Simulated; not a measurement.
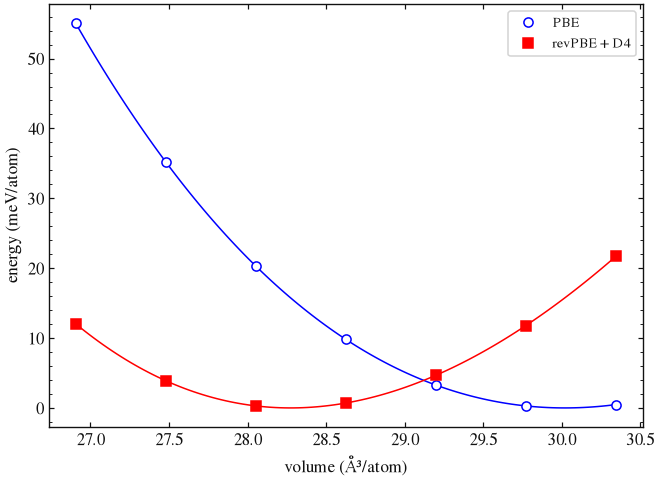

The plot gives the computed energy against volume, with one curve for each functional, for GaSb (space group F-43m).

How it was computed, with an electronic-structure code: plane-wave DFT, no spin polarisation; energies at scaled volumes of the given cell, shape and fractions fixed, counted from the fit's minimum, third-order Birch-Murnaghan fit. All runs: no spin polarisation.

```json
{"setting": "k mesh", "value": "8×8×8"}
{"setting": "occupations", "value": "Fermi–Dirac"}
{"setting": "smearing width", "value": "0.05 eV"}
```

Settings that differ: PBE: density cutoff 4350 eV, wave cutoff 1090 eV, potentials PseudoDojo standard; revPBE + D4: density cutoff 1680 eV, wave cutoff 420 eV, potentials built-in PAW.

The numbers behind the figure:

PBE:
```tsv
volume (Å³/atom)	energy (meV/atom)
26.91	55.03
27.48	35.19
28.05	20.32
28.62	9.85
29.20	3.28
29.77	0.28
30.34	0.48
```

revPBE + D4:
```tsv
volume (Å³/atom)	energy (meV/atom)
26.91	12.03
27.48	3.88
28.05	0.29
28.62	0.72
29.20	4.66
29.77	11.75
30.34	21.68
```

Note: the functional was run on potentials made for another functional (revPBE + D4).

Wall times with 2 atoms in the input: revPBE+D4 single point (7 runs), 1.7 to 2.7 s each; PBE single point (7 runs), 4 to 6 s each; revPBE+D4 equation of state, 14 s; PBE equation of state, 31 s. They ran on 2 threads of Arm Neoverse V1. Each time covers all that its run computed. The hosts were shared, and the program was a development build.
